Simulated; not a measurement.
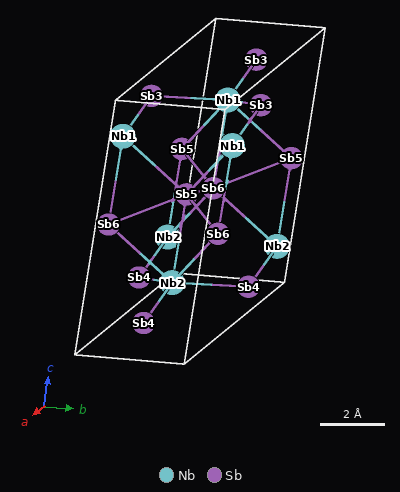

Figure 1. The structure as given in the input (ball-and-stick view of the cell 2 times as large as that of the calculation, set on its symmetry axes, seen slightly off an axis; atoms are numbered from 1 in the order of the input). An atom can appear more than once, as a periodic image.

# From NbSb2 to NbP2

System: NbSb2 (C2/m, 6 atoms in the cell).
Method of run A: DFT PBEsol, scalar-relativistic, plane waves, PAW, no spin polarisation.
System of run B: NbP2 (C2/m, 6 atoms in the cell).

On run A: The structure was made by swapping elements on the sites of another compound; it need not be a known phase. On run B: The structure derives from a Materials Project entry. Text and figures count atoms from 1; the logs count them from 0 in places.

### Input file, run A
```yaml
crystal:
  lattice:
    - [5.1213726768, -1.8035504872, 0.0285551989]
    - [5.1213726768, 1.8035504872, 0.0285551989]
    - [-4.2001228423, 0.0, 7.1733424026]
  atoms:
    - { symbol: Nb, position: [0.8485026486, 0.8485026486, 0.8099552604] }
    - { symbol: Nb, position: [0.1514973514, 0.1514973514, 0.1900447396] }
    - { symbol: Sb, position: [0.595278735, 0.595278735, 0.8872153317] }
    - { symbol: Sb, position: [0.404721265, 0.404721265, 0.1127846683] }
    - { symbol: Sb, position: [0.148438038, 0.148438038, 0.5356401067] }
    - { symbol: Sb, position: [0.851561962, 0.851561962, 0.4643598933] }
basis:
  ecutwfc: 420
kpoints:
  mp_grid: { grid: [10, 10, 6] }
hamiltonian:
  xc: pbesol
scf:
  occupations: { method: gaussian, width: 0.1 }
output:
  forces: true
  stress: true
  eigenvalues: true
  write_density: true
  write_potential: true
  elf: true
  volumetric_format: npy
relax:
  adjacent_minimum: "off"
  f_tol: 0.01
  max_steps: 60
  cell: { stress_tol: 0.1 }
```

Command:
```bash
dft run input.yaml --threads 2 --pin off --max-ram 5120MiB --backend cpu --events-out ev --progress --plain --runs-dir out
```

Hardware: 2 threads of Intel Xeon (Sapphire Rapids), 64 GiB of memory available, shared host.

### Output, shortened to warnings, some set-up lines, iterations and results (run A)
```
Basis set: ecut = 420 eV, 2573 PW (Γ), exchange–correlation on 80×80×120 points (8 copies of the dense FFT grid, shifted against one another)
Symmetry: 4 space group operations
k-points: 172 of 600
Initial density: superposition of atomic densities (neutral atoms: chi_scale 0, normalization atom), corrected by the library's trained network
[...]
SCF iter   1: F=—  HF=-34625.219401 eV  |F-HF|=—  |Δ(HF+E_count)|=         —  Δρ=6.24e-3  dr2=5.94e-2  ethr=1.77e-3  ⟨swp⟩=7.2  Hψ=36201  notcnv=0
SCF iter   2: F=—  HF=-34625.212864 eV  |F-HF|=—  |Δ(HF+E_count)|=   6.54e-3  Δρ=3.36e-3  dr2=1.88e-2  ethr=6.91e-5  ⟨swp⟩=1.5  Hψ=10512  notcnv=0
SCF iter   3: F=—  HF=-34625.210529 eV  |F-HF|=—  |Δ(HF+E_count)|=   2.34e-3  Δρ=4.06e-4  dr2=3.20e-4  ethr=2.18e-5  ⟨swp⟩=2.0  Hψ=9974  notcnv=0
SCF iter   4: F=—  HF=-34625.210497 eV  |F-HF|=—  |Δ(HF+E_count)|=   3.17e-5  Δρ=1.10e-4  dr2=3.98e-5  ethr=3.72e-7  ⟨swp⟩=2.0  Hψ=10761  notcnv=0
SCF iter   5: F=—  HF=-34625.210457 eV  |F-HF|=—  |Δ(HF+E_count)|=   4.02e-5  Δρ=3.86e-5  dr2=5.23e-6  ethr=4.62e-8  ⟨swp⟩=2.0  Hψ=10643  notcnv=0
[... 26 lines ...]
SCF iter   5: F=-34625.210936 eV  HF=-34625.210936 eV  |F-HF|=0.00e0  |Δ(HF+E_count)|=  7.28e-12  Δρ=1.63e-8  dr2=7.22e-13  ethr=1.00e-12  ⟨swp⟩=1.0  Hψ=8944  notcnv=0
SCF iter   6: F=-34625.210936 eV  HF=-34625.210936 eV  |F-HF|=7.28e-12  |Δ(HF+E_count)|=  7.28e-12  Δρ=5.00e-9  dr2=9.19e-14  ethr=1.00e-12  ⟨swp⟩=1.0  Hψ=8944  notcnv=0
SCF iter   7: F=-34625.210936 eV  HF=-34625.210936 eV  |F-HF|=0.00e0  |Δ(HF+E_count)|=  1.46e-11  Δρ=1.56e-9  dr2=7.55e-15  ethr=1.00e-12  ⟨swp⟩=3.0  Hψ=27258  notcnv=0
SCF 4 converged in 7 iterations: F = -34625.210936 eV  dr2 = 7.55e-15
relax step   4: F+E_penalty+E_count = -34625.21093573 eV  Δ(F+E_penalty+E_count) = -1.478e-5 eV  max|allowed force component| = 2.977e-3 eV/Å  Δτ_max = 0.0000 Å  P = +0.002 …
basis re-selected at this cell: Δ(F+E_penalty+E_count) = -1.478e-5 eV, ΔP = +0.000 GPa vs the last step (what re-selecting the basis moved, of the pressure what is left beyond the Pulay correction that the steps carried, after the strain that the cell walked since its last selection, with what the …
SCF converged after 7 iterations
Free energy (F): -34625.210936 eV
Harris-Foulkes:  -34625.210936 eV  (|F-HF|=0.00e0)
Internal energy: -34625.205879 eV  (E = F + TS)
E sigma→0 (E₀):  -34625.208407 eV
Entropy (-TS):   -0.005057 eV (-0.843 meV/atom)
Fermi energy:    14.267896 eV
--- Per-component energies (eV) ---
  E_band       = -646.169433
  E_kinetic    = 1625.453309
  E_local      = -7082.801711  (includes V_loc(G=0)·N_el)
  E_nonlocal   = 1706.169780
  E_hartree    = 3063.417109
  E_xc         = -902.147519
  E_vxc        = -816.160871  (∫ρ·V_xc dr)
  E_paw        = -24041.238072  (= ΣΔE_a)
  E_vpaw       = -2205.664165  (= ΣTr[D̂ρ^β])
  E_aug_tail   = 0.000005  (compensation charges beyond the density's cutoff)
  E_ewald      = -8995.763627
  E_core_change = 1.704846  (= ΣΔE_core)
  E_smearing   = -0.005057  (= −TS)
  E_closure    = 0.000000  (closes the sum)
  Σ components = -34625.210936   (vs F -34625.210936, Δ=0.00e0)
--- Forces (eV/Å), atoms counted from 1 ---
  atom   1  Nb    -0.00297696     0.00000000    -0.00181835
  atom   2  Nb     0.00297696     0.00000000     0.00181835
  atom   3  Sb     0.00033933     0.00000000    -0.00092488
  atom   4  Sb    -0.00033933     0.00000000     0.00092488
  atom   5  Sb    -0.00108464     0.00000000    -0.00047402
  atom   6  Sb     0.00108464     0.00000000     0.00047402
  max |Σ_I F_I| component: 3.25e-19 eV/Å
--- Stress (GPa, compression-positive) ---
       -0.001406       0.000000      -0.009500
        0.000000       0.002330       0.000000
       -0.009500       0.000000       0.004960
  P = ⅓ Tr σ = 0.0020 GPa (0.020 kbar)
--- Relaxed structure (3 steps of the walk, 2 accepted, 1 SCFs on fresh bases) ---
  F+E_penalty+E_count = -34625.21093573 eV   max|allowed force component| = 2.977e-3 eV/Å   (the final SCF, on the basis selected at the relaxed cell)
  cell:  # Å, volume = 133.0115 Å³
    - [5.114236488895393, -1.8075041951883892, 0.027184125280814077]
    - [5.114236488895393, 1.8075041951883892, 0.027184125280814077]
[...]
```

For run B the input was changed thus:
```diff
-    - [5.1213726768, -1.8035504872, 0.0285551989]
-    - [5.1213726768, 1.8035504872, 0.0285551989]
-    - [-4.2001228423, 0.0, 7.1733424026]
+    - [4.4440017392, -1.6518649596, 0.0]
+    - [4.4440017392, 1.6518649596, 0.0]
+    - [-3.6822424675, 0.0, 6.6228937678]
-    - { symbol: Nb, position: [0.8485026486, 0.8485026486, 0.8099552604] }
-    - { symbol: Nb, position: [0.1514973514, 0.1514973514, 0.1900447396] }
-    - { symbol: Sb, position: [0.595278735, 0.595278735, 0.8872153317] }
-    - { symbol: Sb, position: [0.404721265, 0.404721265, 0.1127846683] }
-    - { symbol: Sb, position: [0.148438038, 0.148438038, 0.5356401067] }
-    - { symbol: Sb, position: [0.851561962, 0.851561962, 0.4643598933] }
+    - { symbol: Nb, position: [0.84014981, 0.84014981, 0.79883344] }
+    - { symbol: Nb, position: [0.15985019, 0.15985019, 0.20116656] }
+    - { symbol: P, position: [0.59729157, 0.59729157, 0.90151873] }
+    - { symbol: P, position: [0.40270843, 0.40270843, 0.09848127] }
+    - { symbol: P, position: [0.13267672, 0.13267672, 0.52639047] }
+    - { symbol: P, position: [0.86732328, 0.86732328, 0.47360953] }
-  mp_grid: { grid: [10, 10, 6] }
+  mp_grid: { grid: [12, 12, 6] }
-  f_tol: 0.01
-  max_steps: 60
-  cell: { stress_tol: 0.1 }
+  f_tol: 0.005
+  max_steps: 80
+  cell: { stress_tol: 0.05 }
```

How does run B compare with run A?

The total energies belong to different systems, so their difference says nothing on which is more stable or more accurate. The volume per atom goes from 22.17 to 15.62 Å³. The SCF takes 53 iterations over all geometry steps against 28. The irreducible k-points go from 172 to 242.

### Output, shortened to warnings, some set-up lines, iterations and results (run B)
```
Basis set: ecut = 420 eV, 1899 PW (Γ), exchange–correlation on 64×64×108 points (8 copies of the dense FFT grid, shifted against one another)
Symmetry: 4 space group operations
k-points: 242 of 864
Initial density: superposition of atomic densities (neutral atoms: chi_scale 0, normalization atom), corrected by the library's trained network
[...]
SCF iter   1: F=—  HF=-11955.782814 eV  |F-HF|=—  |Δ(HF+E_count)|=         —  Δρ=6.29e-3  dr2=4.41e-2  ethr=1.77e-3  ⟨swp⟩=6.0  Hψ=34418  notcnv=0
SCF iter   2: F=—  HF=-11955.780626 eV  |F-HF|=—  |Δ(HF+E_count)|=   2.19e-3  Δρ=3.53e-3  dr2=1.47e-2  ethr=9.58e-5  ⟨swp⟩=1.0  Hψ=8957  notcnv=0  defer=1
SCF iter   3: F=—  HF=-11955.779527 eV  |F-HF|=—  |Δ(HF+E_count)|=   1.10e-3  Δρ=3.23e-4  dr2=3.52e-4  ethr=3.21e-5  ⟨swp⟩=2.2  Hψ=9003  notcnv=0  defer=1
SCF iter   4: F=—  HF=-11955.779467 eV  |F-HF|=—  |Δ(HF+E_count)|=   6.02e-5  Δρ=1.16e-4  dr2=3.04e-5  ethr=7.65e-7  ⟨swp⟩=2.2  Hψ=9320  notcnv=0  defer=1
SCF iter   5: F=—  HF=-11955.779460 eV  |F-HF|=—  |Δ(HF+E_count)|=   7.33e-6  Δρ=2.25e-5  dr2=8.47e-7  ethr=6.62e-8  ⟨swp⟩=2.0  Hψ=8889  notcnv=0  defer=1
[... 59 lines ...]
SCF iter   6: F=-11955.851309 eV  HF=-11955.851309 eV  |F-HF|=0.00e0  |Δ(HF+E_count)|=  3.64e-12  Δρ=4.19e-9  dr2=3.81e-14  ethr=1.00e-12  ⟨swp⟩=1.0  Hψ=7018  notcnv=0
SCF iter   7: F=-11955.851309 eV  HF=-11955.851309 eV  |F-HF|=1.82e-12  |Δ(HF+E_count)|=    0.00e0  Δρ=1.13e-9  dr2=1.99e-15  ethr=1.00e-12  ⟨swp⟩=1.0  Hψ=7018  notcnv=0
SCF iter   8: F=-11955.851309 eV  HF=-11955.851309 eV  |F-HF|=1.82e-12  |Δ(HF+E_count)|=  3.64e-12  Δρ=2.57e-10  dr2=1.07e-16  ethr=1.00e-12  ⟨swp⟩=2.0  Hψ=18216  notcnv=0
SCF 8 converged in 8 iterations: F = -11955.851309 eV  dr2 = 1.07e-16
relax step   8: F+E_penalty+E_count = -11955.85130887 eV  Δ(F+E_penalty+E_count) = +5.471e-4 eV  max|allowed force component| = 1.007e-3 eV/Å  Δτ_max = 0.0000 Å  P = -0.007 …
basis re-selected at this cell: Δ(F+E_penalty+E_count) = +5.471e-4 eV, ΔP = -0.009 GPa vs the last step (what re-selecting the basis moved, of the pressure what is left beyond the Pulay correction that the steps carried, after the strain that the cell walked since its last selection, with what the …
SCF converged after 8 iterations
Free energy (F): -11955.851309 eV
Harris-Foulkes:  -11955.851309 eV  (|F-HF|=1.82e-12)
Internal energy: -11955.849487 eV  (E = F + TS)
E sigma→0 (E₀):  -11955.850398 eV
Entropy (-TS):   -0.001821 eV (-0.304 meV/atom)
Fermi energy:    13.291022 eV
--- Per-component energies (eV) ---
  E_band       = -126.583881
  E_kinetic    = 1079.291798
  E_local      = -2105.256217  (includes V_loc(G=0)·N_el)
  E_nonlocal   = 375.677939
  E_hartree    = 723.155946
  E_xc         = -598.700191
  E_vxc        = -675.408038  (∫ρ·V_xc dr)
  E_paw        = -8251.381171  (= ΣΔE_a)
  E_vpaw       = -247.201281  (= ΣTr[D̂ρ^β])
  E_aug_tail   = 0.000027  (compensation charges beyond the density's cutoff)
  E_ewald      = -3179.199420
  E_core_change = 0.561802  (= ΣΔE_core)
  E_smearing   = -0.001821  (= −TS)
  E_closure    = 0.000000  (closes the sum)
  Σ components = -11955.851309   (vs F -11955.851309, Δ=0.00e0)
--- Forces (eV/Å), atoms counted from 1 ---
  atom   1  Nb    -0.00009323     0.00000000     0.00100736
  atom   2  Nb     0.00009323    -0.00000000    -0.00100736
  atom   3  P      0.00015614     0.00000000     0.00008548
  atom   4  P     -0.00015614    -0.00000000    -0.00008548
  atom   5  P     -0.00038958     0.00000000     0.00013971
  atom   6  P      0.00038958    -0.00000000    -0.00013971
  max |Σ_I F_I| component: 5.42e-20 eV/Å
--- Stress (GPa, compression-positive) ---
       -0.007405       0.000000       0.001328
        0.000000      -0.012501       0.000000
        0.001328       0.000000      -0.001938
  P = ⅓ Tr σ = -0.0073 GPa (-0.073 kbar)
--- Relaxed structure (7 steps of the walk, 6 accepted, 1 SCFs on fresh bases) ---
  F+E_penalty+E_count = -11955.85130887 eV   max|allowed force component| = 1.007e-3 eV/Å   (the final SCF, on the basis selected at the relaxed cell)
  cell:  # Å, volume = 93.7131 Å³
    - [4.409043082951059, -1.6201924166148105, 0.009101289135708417]
    - [4.409043082951059, 1.6201924166148105, 0.009101289135708417]
[...]
```

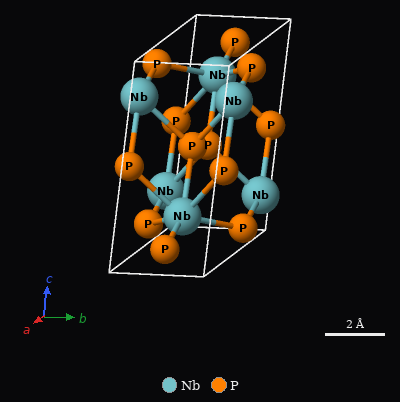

Figure 2. The input structure of run B (ball-and-stick view of the cell 2 times as large as that of the calculation, set on its symmetry axes, seen slightly off an axis). An atom can appear more than once, as a periodic image.

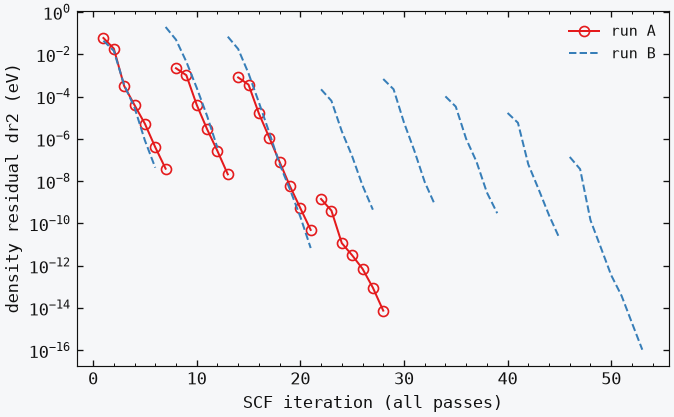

Figure 3. Convergence of the two runs: density residual dr2 against the SCF iteration. A break in a curve parts two SCF passes. Run A takes 28 iterations in all, and run B takes 53.

### The two runs side by side

| quantity | run A | run B |
| --- | --- | --- |
| outcome | converged | converged |
| free energy per atom (eV) | −5770.8685 | −1992.6419 |
| energy per atom, smearing taken to zero (eV) | −5770.8681 | −1992.6417 |
| gap on the mesh (eV) | 0.00 | 0.00 |
| pressure (GPa) | 0.00 | −0.01 |
| volume per atom (Å³) | 22.17 | 15.62 |
| largest force (eV/Å) | 0.003 | 0.001 |
| SCF iterations | 28 | 53 |
| irreducible k-points | 172 | 242 |
| wall time (shared host) | 2.6 min | 2.9 min |
